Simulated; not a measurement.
# ZnPt (P1): convergence with wavefunction cutoff

Aim: find how far wavefunction cutoff must go before the results for ZnPt settle, at r2SCAN. This setting moves, with any that are tied to it; all else stays.

Everything below comes from runs of the program. Logs are shortened: lines on timing, memory, paths and dates and some standing lists are left out, and cuts for length are marked.

### Step 1. The cell of the first run

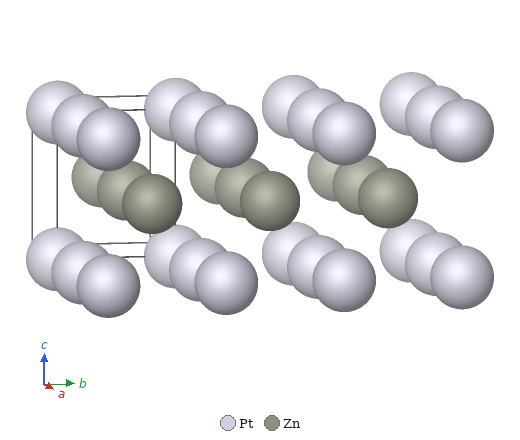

The structure, seen slightly off an axis (platinum light grey, zinc grey).

The cell isn't the ideal one: atoms moved at random, drawn with an rms of 0.05 Å.

### Step 2. With wavefunction cutoff 400 eV

input.yaml

```yaml
crystal:
  lattice:
    - [2.864, 0.0, 0.0]
    - [0.0, 2.864, 0.0]
    - [0.0, 0.0, 3.51]
  atoms:
    - { symbol: Pt, position: [-0.016643, 0.0075, -0.006327] }
    - { symbol: Zn, position: [0.481718, 0.486185, 0.498094] }
hamiltonian:
  xc: r2scan
  pseudopotentials: { kind: nc, accuracy: standard }
kpoints:
  mp_grid: { grid: [7, 7, 6] }
scf:
  occupations: { method: methfessel_paxton, width: 0.1 }
output:
  forces: true
  stress: true
  eigenvalues: true
basis:
  ecutwfc: "400 eV"
```

Potentials or basis: PseudoDojo standard (PBE files).

Started as:

```console
dft run input.yaml --threads 2 --pin off --max-ram 5632MiB --backend cpu --events-out ev --progress --plain --runs-dir out
```

It took 8 s on 2 threads of Arm Neoverse V2, shared host; peak memory 0.33 GiB.

What came out:

* Free energy: -9109.8365 eV
* Pressure: -2.7 GPa
* Largest force: 0.201 eV/Å
* Band gap on the k mesh: none (metal or under the smearing width)

### Step 3. With wavefunction cutoff 500 eV

Changes to input.yaml since step 2:

```diff
@@ -20,2 +20,2 @@
 basis:
-  ecutwfc: "400 eV"
+  ecutwfc: "500 eV"
```

Potentials or basis: PseudoDojo standard (PBE files).

Started as:

```console
dft run input.yaml --threads 2 --pin off --max-ram 5632MiB --backend cpu --events-out ev --progress --plain --runs-dir out
```

Run time: 11 s. Hardware: 2 threads of Arm Neoverse V2, shared host; peak memory 0.37 GiB.

What came out:

```yaml
Free_energy: -9228.4815 eV
Pressure: -7.5 GPa
Largest_force: 0.299 eV/Å
Band_gap_on_the_k_mesh: none (metal or under the smearing width)
```

### Step 4. With wavefunction cutoff 600 eV

Changes to input.yaml since step 3:

```diff
@@ -20,2 +20,2 @@
 basis:
-  ecutwfc: "500 eV"
+  ecutwfc: "600 eV"
```

Started as:

```console
dft run input.yaml --threads 2 --pin off --max-ram 5632MiB --backend cpu --events-out ev --progress --plain --runs-dir out
```

Run time: 12 s. Hardware: 2 threads of Arm Neoverse V2, shared host; peak memory 0.4 GiB.

What came out:

```yaml
Free_energy: -9280.3291 eV
Pressure: -4.9 GPa
Largest_force: 0.288 eV/Å
Band_gap_on_the_k_mesh: none (metal or under the smearing width)
```

### Step 5. With wavefunction cutoff 700 eV

Changes to input.yaml since step 4:

```diff
@@ -20,2 +20,2 @@
 basis:
-  ecutwfc: "600 eV"
+  ecutwfc: "700 eV"
```

Started as:

```console
dft run input.yaml --threads 2 --pin off --max-ram 5632MiB --backend cpu --events-out ev --progress --plain --runs-dir out
```

Wall time 16 s (2 threads of Arm Neoverse V2, shared host); peak memory 0.44 GiB.

What came out:

- Free energy: -9299.7190 eV
- Pressure: -5.3 GPa
- Largest force: 0.212 eV/Å
- Band gap on the k mesh: none (metal or under the smearing width)

### Step 6. With wavefunction cutoff 850 eV

Changes to input.yaml since step 5:

```diff
@@ -20,2 +20,2 @@
 basis:
-  ecutwfc: "700 eV"
+  ecutwfc: "850 eV"
```

Potentials or basis: PseudoDojo standard (PBE files).

Started as:

```console
dft run input.yaml --threads 2 --pin off --max-ram 5632MiB --backend cpu --events-out ev --progress --plain --runs-dir out
```

Wall time 23 s (2 threads of Arm Neoverse V2, shared host); peak memory 0.52 GiB.

It converged, with:

```
Free energy            : -9306.5220 eV
Pressure               : -3.9 GPa
Largest force          : 0.261 eV/Å
Band gap on the k mesh : none (metal or under the smearing width)
```

### Step 7. With wavefunction cutoff 1000 eV

Changes to input.yaml since step 6:

```diff
@@ -20,2 +20,2 @@
 basis:
-  ecutwfc: "850 eV"
+  ecutwfc: "1000 eV"
```

Started as:

```console
dft run input.yaml --threads 2 --pin off --max-ram 5632MiB --backend cpu --events-out ev --progress --plain --runs-dir out
```

Wall time 29 s (2 threads of Arm Neoverse V2, shared host); peak memory 0.56 GiB.

It converged, with:

```yaml
Free_energy: -9307.1785 eV
Pressure: -3.9 GPa
Largest_force: 0.249 eV/Å
Band_gap_on_the_k_mesh: none (metal or under the smearing width)
```

### Step 8. With wavefunction cutoff 1200 eV

Changes to input.yaml since step 7:

```diff
@@ -20,2 +20,2 @@
 basis:
-  ecutwfc: "1000 eV"
+  ecutwfc: "1200 eV"
```

Started as:

```console
dft run input.yaml --threads 2 --pin off --max-ram 5632MiB --backend cpu --events-out ev --progress --plain --runs-dir out
```

Wall time 40 s (2 threads of Arm Neoverse V2, shared host); peak memory 0.59 GiB.

The run converged. Its results:

| Property | Result |
| --- | --- |
| Free energy | -9307.2061 eV |
| Pressure | -3.9 GPa |
| Largest force | 0.250 eV/Å |
| Band gap on the k mesh | none (metal or under the smearing width) |

### Step 9. With wavefunction cutoff 1400 eV

Changes to input.yaml since step 8:

```diff
@@ -20,2 +20,2 @@
 basis:
-  ecutwfc: "1200 eV"
+  ecutwfc: "1400 eV"
```

Potentials or basis: PseudoDojo standard (PBE files).

Started as:

```console
dft run input.yaml --threads 2 --pin off --max-ram 5632MiB --backend cpu --events-out ev --progress --plain --runs-dir out
```

Run time: 51 s. Hardware: 2 threads of Arm Neoverse V2, shared host; peak memory 0.67 GiB.

Results (log left out):

| Quantity | Value |
| --- | --- |
| Free energy | -9307.2074 eV |
| Pressure | -3.9 GPa |
| Largest force | 0.250 eV/Å |
| Band gap on the k mesh | none (metal or under the smearing width) |

### Step 10. With wavefunction cutoff 1700 eV

Changes to input.yaml since step 9:

```diff
@@ -20,2 +20,2 @@
 basis:
-  ecutwfc: "1400 eV"
+  ecutwfc: "1700 eV"
```

Potentials or basis: PseudoDojo standard (PBE files).

Started as:

```console
dft run input.yaml --threads 2 --pin off --max-ram 5632MiB --backend cpu --events-out ev --progress --plain --runs-dir out
```

The log of the run:

```text
Warning: hamiltonian.xc reads the kinetic-energy density τ on the library's norm-conserving files, and those of Pt, Zn were made for PBE. This build holds files of Pt, Zn that were made for r²SCAN, which a deck under this functional can read where it names no table (hamiltonian.pseudopotentials.accuracy or source), types no xc_functional and has no exact exchange, max_exx_coeff or level of output.embedding that keeps them out. To compare such runs, type hamiltonian.pseudopotentials: {kind: paw, frozen_core: stored} on both or, where PAW refuses one, {kind: nc, accuracy: standard}
Warning: RAYON_NUM_THREADS=2 ignored (pool sized by the plan → 2); use --threads N
Engine: dft, aarch64-unknown-linux-gnu
Pseudopotentials: kind: nc
Pseudopotential: Pt, nc, valence charge 18, recommended cutoff 1142.878222 eV (normal), Pt.nc.paw (PseudoDojo's, or run here from an input of PseudoDojo's; its table is named by hamiltonian.pseudopotentials.accuracy)
Pseudopotential: Zn, nc, valence charge 20, recommended cutoff 1142.878222 eV (normal), Zn.nc.paw (PseudoDojo's, or run here from an input of PseudoDojo's; its table is named by hamiltonian.pseudopotentials.accuracy)
Functional definition: r2SCAN
  parameter k0 = 0.174
  parameter k1 = 0.065
  parameter a1 = 4.9479
  exchange = r2scan_x(k0 = k0, k1 = k1, a1 = a1)
  correlation = r2scan_c
Crystal: 2 atoms, lattice volume = 28.791 Å³
Basis set: ecut = 1700 eV, 4651 PW (Γ), exchange–correlation on 160×160×192 points (64 copies of the dense FFT grid, shifted against one another)
Bands: 23, of which v1, the nominal top of the filled ones, is band 19 counted from 1 (18 counted from 0)
Symmetry: 1 space group operations
Space group: P1 (ITA 1), of the structure as read, at distance tolerance 3.1e-5 Å
k-points: 148 of 294 (time reversal used)
Non-local potential: Pt, projectors of the file, l = 0: 2, l = 1: 2, l = 2: 2, l = 3: 2
Non-local potential: Zn, projectors of the file, l = 0: 2, l = 1: 2, l = 2: 2
Initial density: superposition of atomic densities (chi_scale 0.1, normalization cell, long waves kept (reshape's long-wave potential 0.00 eV rms))
Initial wavefunctions: pseudopotential atomic-orbital guess
Functional: x = r2scan, c = r2scan; τ floored in thin density (d = 2e-4 eV/Å³)
SCF iter   1: F=—  HF=-9308.635313 eV  |F-HF|=—  |Δ(HF+E_count)|=         —  Δρ=1.45e-1  dr2=6.36e0  dr2_τ=7.72e0  ethr=3.10e-3  ⟨swp⟩=4.9  Hψ=14131  notcnv=0
preconditioner: auto → none  [insulator: Δε(μ)=0.094 eV  Ē_g=12.899 eV  σ=0.100 eV  W_gap=0.57  n_scr=14 (ndim 8)  ℏωp=32.5 eV  f_vac=0.000  D(μ)=0.76/eV (n_scr^D=2)  ε∞_Penn≈7.3]
SCF iter   2: F=—  HF=-9308.291679 eV  |F-HF|=—  |Δ(HF+E_count)|=   3.44e-1  S|Δr|=    0.00e0  Δρ=1.02e-1  dr2=4.18e0  dr2_τ=1.52e1  ethr=3.10e-3  ⟨swp⟩=3.9  Hψ=8706  notcnv=0  defer=10
SCF iter   3: F=—  HF=-9307.196383 eV  |F-HF|=—  |Δ(HF+E_count)|=    1.10e0  S|Δr|=    0.00e0  Δρ=1.77e-2  dr2=2.84e-2  dr2_τ=3.03e-2  ethr=3.10e-3  ⟨swp⟩=3.5  Hψ=7269  notcnv=0  defer=10
SCF iter   4: F=—  HF=-9307.209439 eV  |F-HF|=—  |Δ(HF+E_count)|=   1.31e-2  S|Δr|=    0.00e0  Δρ=4.45e-3  dr2=4.12e-3  dr2_τ=5.33e-3  ethr=7.47e-5  ⟨swp⟩=2.2  Hψ=7584  notcnv=0  defer=10
SCF iter   5: F=—  HF=-9307.208513 eV  |F-HF|=—  |Δ(HF+E_count)|=   9.26e-4  S|Δr|=    0.00e0  Δρ=1.75e-3  dr2=4.31e-4  dr2_τ=2.97e-3  ethr=1.09e-5  ⟨swp⟩=2.3  Hψ=5385  notcnv=0  defer=10
SCF iter   6: F=—  HF=-9307.208518 eV  |F-HF|=—  |Δ(HF+E_count)|=   5.56e-6  S|Δr|=    0.00e0  Δρ=4.09e-4  dr2=3.54e-5  dr2_τ=6.51e-5  ethr=1.13e-6  ⟨swp⟩=2.5  Hψ=5353  notcnv=0  defer=10
SCF iter   7: F=—  HF=-9307.208481 eV  |F-HF|=—  |Δ(HF+E_count)|=   3.76e-5  S|Δr|=    0.00e0  Δρ=9.12e-5  dr2=9.97e-7  dr2_τ=1.55e-6  ethr=9.31e-8  ⟨swp⟩=2.2  Hψ=5180  notcnv=0  defer=10
SCF iter   8: F=—  HF=-9307.208481 eV  |F-HF|=—  |Δ(HF+E_count)|=   4.88e-7  S|Δr|=    0.00e0  Δρ=2.08e-5  dr2=1.18e-7  dr2_τ=8.55e-8  ethr=2.63e-10  ⟨swp⟩=7.4  Hψ=18403  notcnv=0
SCF iter   9: F=-9307.208481 eV  HF=-9307.208481 eV  |F-HF|=2.53e-9  |Δ(HF+E_count)|=   9.43e-9  S|Δr|=    0.00e0  Δρ=6.63e-6  dr2=8.85e-9  dr2_τ=2.32e-8  ethr=2.63e-10  ⟨swp⟩=5.0  Hψ=12784  notcnv=0
SCF 1 converged in 9 iterations: F = -9307.208481 eV  dr2 = 8.85e-9
SCF converged after 9 iterations
Stability not checked: this state was not tested for a lower state beside it, because cold or Methfessel-Paxton smearing, or corrected tetrahedra, fill the levels in a way that the test cannot read (fill_not_monotonic; see scf.lower_state_search)
Free energy (F): -9307.208481 eV
Harris-Foulkes:  -9307.208481 eV  (|F-HF|=2.53e-9)
Internal energy: -9307.207609 eV  (E = F + TS)
E sigma→0 (E₀):  -9307.208263 eV
Entropy (-TS):   -0.000872 eV (-0.436 meV/atom)
Fermi energy:    19.878577 eV
--- Per-component energies (eV) ---
  E_band       = -652.022479
  E_kinetic    = 3545.939316
  E_local      = -6633.794912  (includes V_loc(G=0)·N_el)
  E_nonlocal   = -1093.584582
  E_hartree    = 2380.440840
  E_xc         = -1326.777348
  E_vxc        = -1325.396291  (∫ρ·V_xc dr)
  E_vtau       = 93.927421  (kinetic-family band-sum trace: ∫τ·v_τ [+ j·A + Jᵃ·Aᵃ] dr)
  E_ewald      = -6179.430924
  E_smearing   = -0.000872  (= −TS)
  E_closure    = 0.000000  (closes the sum)
  Σ components = -9307.208481   (vs F -9307.208481, Δ=0.00e0)
--- Forces (eV/Å), atoms counted from 1 ---
  atom   1  Pt    -0.01803038    -0.23075139     0.09549508
  atom   2  Zn     0.01802953     0.23074134    -0.09554267
  max |Σ_I F_I| component: 4.76e-5 eV/Å
--- Stress (GPa, compression-positive) ---
       -3.283740       0.020658      -0.010508
        0.020658      -3.411483      -0.134550
       -0.010508      -0.134550      -4.925370
  P = ⅓ Tr σ = -3.8735 GPa (-38.735 kbar)
--- Band table (eV; the first three rows and the last of 148) ---
  k-point 0: bands = ["-111.3501", "-81.0460", "-63.2741", "-63.2738", "-63.2519", "-34.2421", "-34.1325", "-34.1314", "9.0831", "11.7721", "11.8050", "12.5511", "12.5563", "12.7760", "15.0885", "15.6634", "18.2111", "18.2174", "18.8104", "22.4726", "28.7338", "28.7375", "29.1324"]
  k-point 1: bands = ["-111.3501", "-81.0459", "-63.2741", "-63.2738", "-63.2519", "-34.2466", "-34.1323", "-34.1312", "9.5056", "11.8647", "11.8714", "12.5761", "12.5803", "12.7866", "15.0159", "15.5151", "17.9722", "17.9729", "18.7944", "20.6942", "29.5289", "29.5451", "31.6020"]
  k-point 2: bands = ["-111.3501", "-81.0458", "-63.2741", "-63.2738", "-63.2521", "-34.2557", "-34.1319", "-34.1308", "10.6817", "12.0140", "12.0535", "12.6296", "12.6304", "12.8078", "14.7840", "14.8613", "17.5256", "17.5337", "18.4921", "18.7621", "31.5832", "31.6040", "33.1044"]
  k-point 147: bands = ["-111.3497", "-81.0372", "-63.2809", "-63.2750", "-63.2512", "-34.3108", "-34.2262", "-34.1521", "11.9639", "12.2180", "12.3825", "12.4190", "12.5638", "13.7315", "15.1438", "15.9827", "16.0517", "17.8234", "18.1677", "21.3882", "26.2312", "29.0158", "30.9568"]
```

It took 47 s on 2 threads of Arm Neoverse V2, shared host; peak memory 0.83 GiB.

Results:

| Quantity | Value |
| --- | --- |
| Free energy | -9307.2085 eV |
| Pressure | -3.9 GPa |
| Largest force | 0.250 eV/Å |
| Band gap on the k mesh | none (metal or under the smearing width) |

### Step 11. Summary

| wavefunction cutoff | energy less the tightest run, at zero smearing (meV/atom) | pressure (GPa) | largest force (eV/Å) | SCF cycles | CPU time (s) | peak memory (GiB) |
| --- | --- | --- | --- | --- | --- | --- |
| 400 eV | 98686.13 | -2.67 | 0.201 | 11 | 16 | 0.33 |
| 500 eV | 39363.65 | -7.53 | 0.299 | 9 | 23 | 0.37 |
| 600 eV | 13439.73 | -4.89 | 0.288 | 8 | 24 | 0.4 |
| 700 eV | 3744.71 | -5.25 | 0.212 | 8 | 32 | 0.44 |
| 850 eV | 343.23 | -3.93 | 0.261 | 9 | 47 | 0.52 |
| 1000 eV | 15.00 | -3.89 | 0.249 | 9 | 58 | 0.56 |
| 1200 eV | 1.19 | -3.87 | 0.250 | 9 | 80 | 0.59 |
| 1400 eV | 0.56 | -3.87 | 0.250 | 9 | 100 | 0.67 |
| 1700 eV | 0.00 | -3.87 | 0.250 | 9 | 94 | 0.83 |

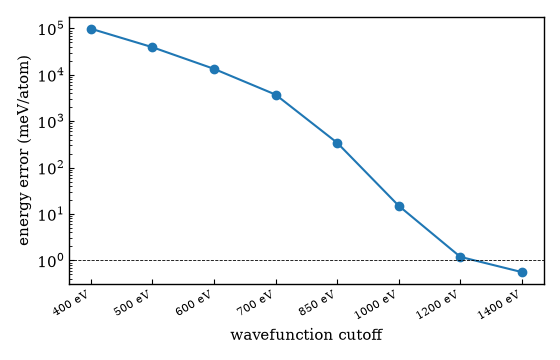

Size of the energy error against the tightest run, which is left out; errors under 0.01 meV/atom are drawn at 0.01, and the dashed line marks 1 meV/atom.

Against the tightest run, the energy stays within 1 meV/atom from 1400 eV on; the pressure stays within 0.1 GPa from 850 eV on; the largest force stays within 0.005 eV/Å from 1000 eV on. The tightest run that finished is the yardstick and may itself not be fully converged.

Caveats: the meta-GGA runs on potentials made for a GGA; the potentials were made for another functional, which shifts forces and pressure.
